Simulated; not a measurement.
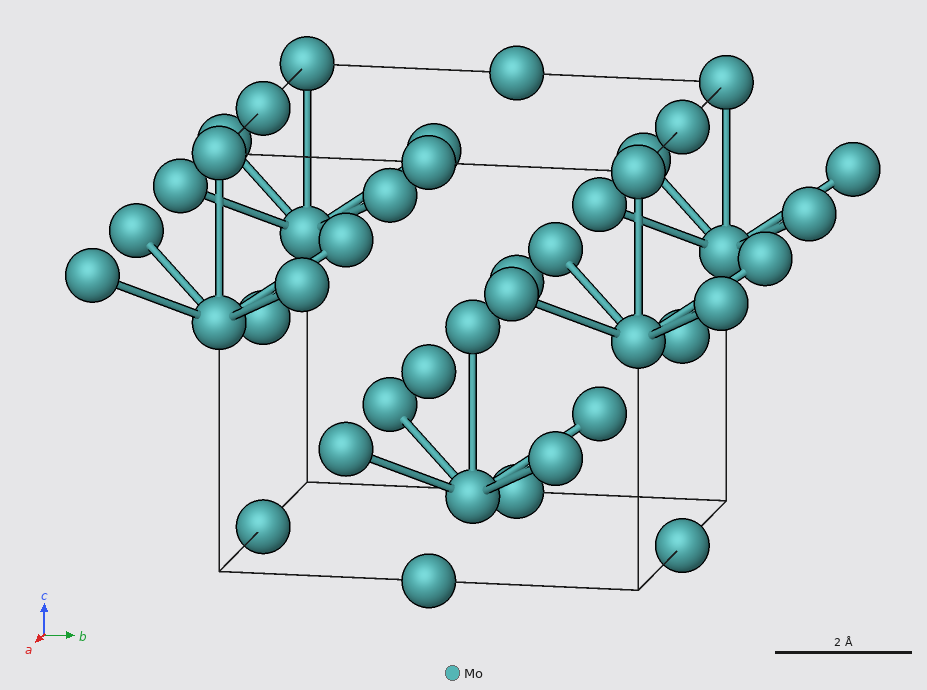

Shown here is a ball-and-stick view of the crystal, taken slightly off an axis. The wireframe shows the conventional unit cell. Finite groups of bonded atoms are drawn whole.

Cell dimensions are a = 6.321 Å, b = 6.321 Å, c = 6.321 Å, α = 90.00°, β = 90.00°, γ = 90.00°.

The composition is Mo.

Q: To which lattice type does it belong?

A: Body-centred tetragonal.

Q: Identify the space group.

A: I4mm (No. 107), with Mo on 2a, Mo on 8c, Mo on 2a and Mo on 4b.

The cell started as a structure as deposited in the Crystallography Open Database. The cell was then strained or its atoms displaced on purpose. It was the input of a calculation with the program.

At this level of theory the cell isn't at rest (compressed, at 9 GPa and force components up to 6.8 eV/Å), so its distances can differ from those at equilibrium, the more so the softer the solid.

Run time: the PBE single point behind this (8 atoms in its input) took 56 s (wall time) on one thread of Intel Xeon 6975P-C (Granite Rapids), with a peak memory of 1.5 GiB. The host was shared with other jobs. The program was a development build.
